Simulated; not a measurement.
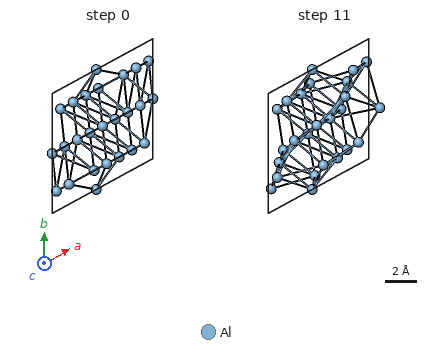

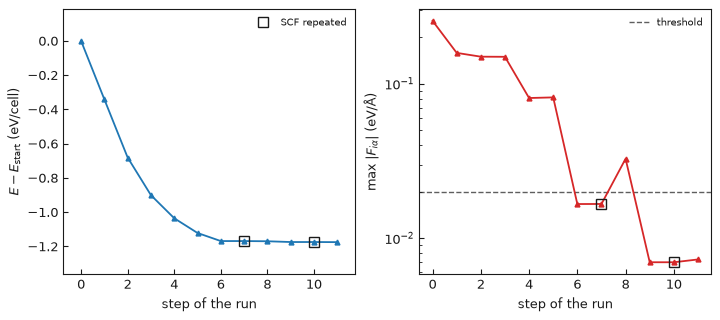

First and last geometry of a relaxation of a defect cell of composition Al (started half-way along a vacancy jump, in the symmetry of that start), with the history of the run. The picture is a ball-and-stick view of the cell of the calculation, reduced to other axes (origin shifted), seen along the c axis. Lengths and directions refer to the drawn axes.

Computed with DFT PBE, scalar-relativistic, plane waves, PAW. Settings: plane-wave cutoff 420 eV; k-point mesh 4 × 4 × 4; occupations gaussian; smearing width 0.1 eV; no spin polarisation; atoms relaxed in a fixed cell; force threshold 0.02 eV/Å; at most 60 steps.

What do the curves and the structures tell?

Answer. It converged. After 9 accepted moves (11 points after the start) the energy has fallen by 1.175 eV per cell of the calculation. The largest force component goes from 0.26 to 0.0073 eV/Å. 2 steps only repeated the SCF at the same geometry. The forces were under the threshold at step 6, but the run went on from there. The largest moves, 1.10 Å, are those of Al atoms. The cell doesn't change. Among the contacts that change: Al–Al 4.575 → 3.013 Å, Al–Al 4.202 → 3.108 Å, Al–Al 2.802 → 3.420 Å, Al–Al 3.525 → 2.980 Å. Among the angles between lasting bonds that change: Al–Al–Al 180.0° → 120.5°, Al–Al–Al 180.0° → 143.5°, Al–Al–Al 150.5° → 122.3°.

| step | E − E(0), meV/atom | largest force component, eV/Å | note |
| --- | --- | --- | --- |
| 0 | 0.00 | 0.2557 |  |
| 1 | -14.85 | 0.1585 |  |
| 2 | -29.60 | 0.1498 |  |
| 3 | -39.15 | 0.1496 |  |
| 4 | -45.01 | 0.0809 |  |
| 5 | -48.74 | 0.0817 |  |
| 6 | -50.80 | 0.0166 |  |
| 7 | -50.80 | 0.0167 | same geometry, SCF repeated |
| 8 | -50.85 | 0.0327 |  |
| 9 | -51.04 | 0.0070 |  |
| 10 | -51.04 | 0.0070 | same geometry, SCF repeated |
| 11 | -51.07 | 0.0073 |  |

Limits of the set-up: the periodic images lie only 7.9 Å apart, so the values are limited by the cell's size.

Timing: the PBE relaxation behind this (23 atoms in its input) took 2.9 min of wall time on 4 threads of Arm Neoverse V1, with a peak memory of 1.3 GiB. The command was `dft run input.yaml --threads 4 --pin off --max-ram 9216MiB --backend cpu --events-out ev --progress --plain --runs-dir out`. The host was shared, and the program was a development build.
